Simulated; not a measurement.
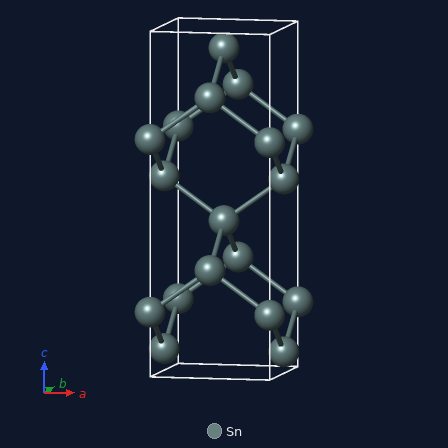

System: Sn, space group Fd-3m (No. 227). The picture shows the cell.

Structure:
```yaml
crystal:
  lattice:
    - [-3.27078, -3.27078, 0.00000]
    - [3.27078, -3.27078, 0.00000]
    - [0.00000, 0.00000, 13.08312]
  atoms:
    - { symbol: Sn, position: [0.00000, 0.00000, 0.18750] }
    - { symbol: Sn, position: [0.50000, 0.50000, 0.43750] }
    - { symbol: Sn, position: [0.00000, 0.00000, 0.68750] }
    - { symbol: Sn, position: [0.50000, 0.50000, 0.93750] }
    - { symbol: Sn, position: [0.50000, 0.00000, 0.31250] }
    - { symbol: Sn, position: [0.00000, 0.50000, 0.56250] }
    - { symbol: Sn, position: [0.50000, 0.00000, 0.81250] }
    - { symbol: Sn, position: [0.00000, 0.50000, 0.06250] }
```

Calculation: rigid opening of a crystal across a plane by lengthening cell vector c along the normal, one cut a cell, unrelaxed, by plane-wave density functional theory with PAW datasets, free energies less that of the undisturbed cell; scalar-relativistic. Level: PBEsol, no spin polarisation.

- wave cutoff: 420 eV
- k mesh: 13×13×5
- occupations: Gaussian
- smearing width: 0.15 eV
- k shift: (0, 0, 0) (mesh steps)
- start: relaxed
- height of the cut: 0 (fraction of cell vector c)

What does the calculation give for the separation energy and traction against opening? The opening takes the values 0.0, 0.5, 1.0, 2.0, 3.0 Å.

The separation energy rises from 0.0 mJ/m² at opening 0.0 Å to 1963.2 mJ/m² at 3.0 Å. The traction goes from 0.03 GPa at opening 0.0 Å to 1.14 GPa at 3.0 Å, not monotonically, with a high of 11.20 GPa at 0.5 Å.

```json
{"opening (Å)": "0.0", "separation energy (mJ/m²)": "0.0", "traction (GPa)": "0.03"}
{"opening (Å)": "0.5", "separation energy (mJ/m²)": "335.2", "traction (GPa)": "11.20"}
{"opening (Å)": "1.0", "separation energy (mJ/m²)": "920.7", "traction (GPa)": "11.17"}
{"opening (Å)": "2.0", "separation energy (mJ/m²)": "1704.0", "traction (GPa)": "4.63"}
{"opening (Å)": "3.0", "separation energy (mJ/m²)": "1963.2", "traction (GPa)": "1.14"}
```

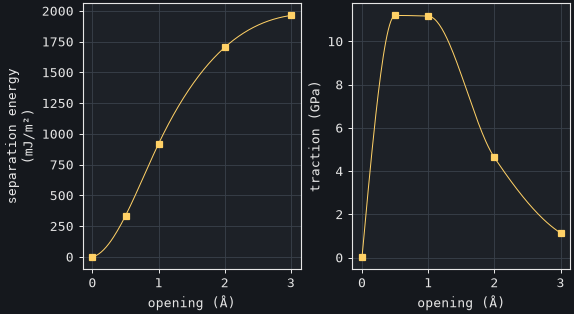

Timing: 5 of the runs behind this (PBEsol single point; inputs of 8 atoms) took 48 to 79 s of wall time each (median 77 s), on 2 threads of Intel Xeon Platinum 8375C (Ice Lake). Launch command: `dft run input.yaml --threads 2 --pin off --max-ram 5120MiB --backend cpu --events-out ev --progress --plain --runs-dir out`. The hosts were shared, so the times are rough. The program was a development build.
